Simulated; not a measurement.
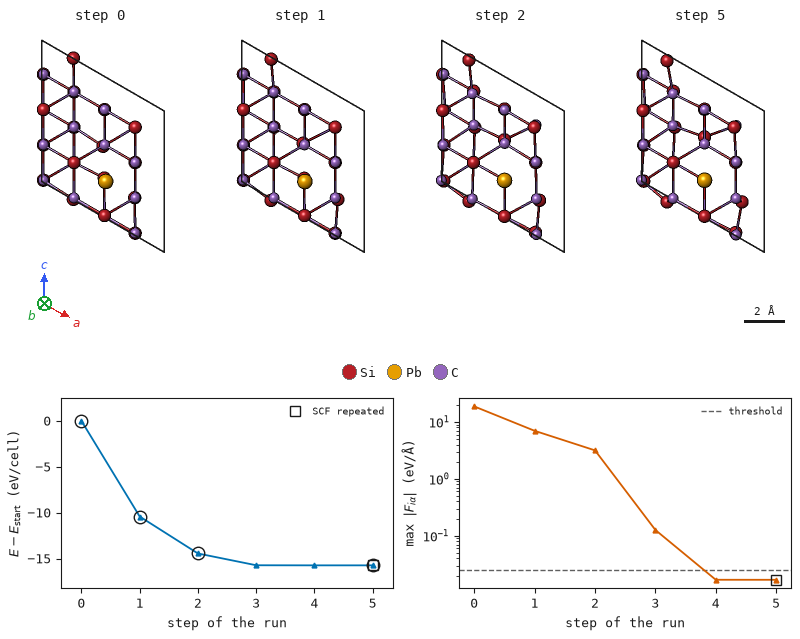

Frames of a relaxation of a defect cell of composition Si₁₆PbC₁₅, marked on the history of the run. The picture is a ball-and-stick view of the cell of the calculation (origin shifted), seen along the b axis.

Case: Pb on a C site (a), charge +0, atoms relaxed at the host's cell.

Computed with DFT PBE, scalar-relativistic, plane waves, PAW. Settings: plane-wave cutoff 420 eV; k-point mesh 2 × 2 × 2; occupations gaussian; smearing width 0.01 eV; mesh shifted by (0.5, 0.5, 0.5); no spin polarisation; atoms relaxed in a fixed cell; force threshold 0.025 eV/Å; at most 45 steps.

Q: Describe the path.

A: The atom that moves furthest is a Si atom (0.50 Å roughly along +c). By element the largest moves are Si 0.50 Å, C 0.10 Å, Pb 0.09 Å. The cell stays as it was. Among the contacts that change: Si–Si 3.012 → 3.796 Å, Si–Si 3.057 → 3.796 Å, Si–Si 3.080 → 3.796 Å, Pb–Si 1.781 → 2.325 Å. Bond angles that change, for instance: Si–C–Si 111.6° → 97.9°, Si–C–Si 110.8° → 97.9°, C–Si–C 104.9° → 117.8°. The energy falls by 15.737 eV per cell of the calculation in 4 accepted moves (5 points after the start). The largest force component goes from 19 to 0.017 eV/Å. 1 step only repeated the SCF at the same geometry. The run took 21 s on 4 threads of Intel(R) Xeon(R) 6975P-C (Granite Rapids), with other jobs on the host, peak memory 0.99 GiB. From step 0 to 1: a Si atom moves most (0.19 Å), energy −10.418 eV per cell of the calculation. From step 1 to 2: a Si atom moves most (0.20 Å), energy −4.026 eV per cell of the calculation. From step 2 to 5: a Si atom moves most (0.16 Å), energy −1.293 eV per cell of the calculation.

Limits of the set-up: the periodic images lie only 7.6 Å apart, so the values are limited by the cell's size.
